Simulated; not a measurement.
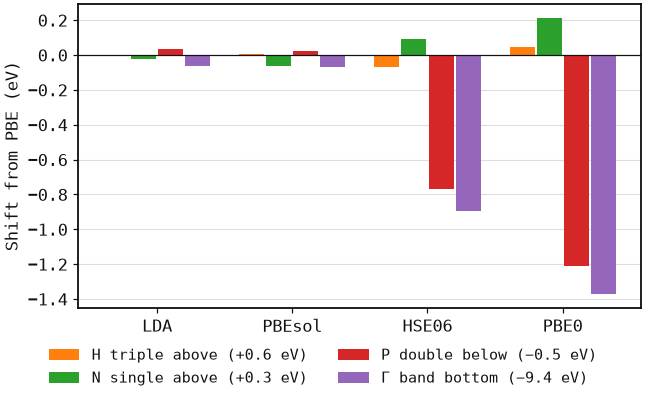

Levels near the Fermi level of bcc Pt, space group Im-3m, 1 atom in the primitive cell (cubic a = 3.168 Å), a metal, by five methods on one cell, as shifts from PBE. Each level is counted from the Fermi level of its run and named by k point, degeneracy (spin aside) and side; the legend gives its PBE energy; the band bottom is the lowest valence level above the core-like shells.

### Which method departs most from PBE, and how?

PBE0: it moves H triple above by +0.05 eV, N single above by +0.21 eV, P double below by −1.21 eV and Γ band bottom by −1.37 eV. Exact exchange pushes filled levels down from the Fermi level and so widens the occupied bands.

### How does the occupied bandwidth compare?

The Fermi level lies 9.44 eV (LDA), 9.37 eV (PBE), 9.44 eV (PBEsol), 10.27 eV (HSE06) and 10.75 eV (PBE0) above the band bottom.

```
method  H triple above (eV)  N single above (eV)  P double below (eV)  Γ band bottom (eV)
   LDA                 0.59                 0.32                −0.50               −9.44
   PBE                 0.59                 0.34                −0.54               −9.37
PBEsol                 0.59                 0.28                −0.51               −9.44
 HSE06                 0.52                 0.44                −1.30              −10.27
  PBE0                 0.64                 0.56                −1.75              −10.75
```

Settings. LDA: built-in PAW, 12×12×12 k mesh, 420 eV cutoff, Fermi-Dirac smearing of 0.05 eV. PBE: built-in PAW, 12×12×12 k mesh, 420 eV cutoff, Fermi-Dirac smearing of 0.05 eV. PBEsol: built-in PAW, 12×12×12 k mesh, 420 eV cutoff, Fermi-Dirac smearing of 0.05 eV. HSE06: built-in PAW, 8×8×8 k mesh, 420 eV cutoff, Fermi-Dirac smearing of 0.05 eV. PBE0: built-in PAW, 8×8×8 k mesh, 420 eV cutoff, Fermi-Dirac smearing of 0.05 eV. No run carries moments or holds spin-orbit coupling.

Spin-orbit coupling is left out, which matters for Pt. This isn't the form of Pt at room conditions, which is fcc. LDA, PBEsol, HSE06 and PBE0: the PAW data sets were made with another functional. HSE06 and PBE0: the k mesh is thin for exact exchange. PBE0: unscreened exact exchange wrongly thins out the states at the Fermi level of a metal. The meshes or smearings differ, which moves the Fermi levels by some hundredths of an eV or more.

Wall time of the runs: PBE single point, 0.51 s on 2 threads; PBEsol single point, 2.9 s on 2 threads; LDA single point, 4.4 s on 2 threads; HSE06 single point, 12 s on one NVIDIA H100 GPU, with 2 threads; PBE0 single point, 14 s on one NVIDIA H100 GPU, with 2 threads. They ran on 2 threads of various AMD EPYC, Arm Neoverse and Intel Xeon processors, plus one NVIDIA H100 GPU for 2 of the runs. The times give a sense of scale, and aren't a controlled comparison. The hosts were shared, so the times are rough. The program was a development build.
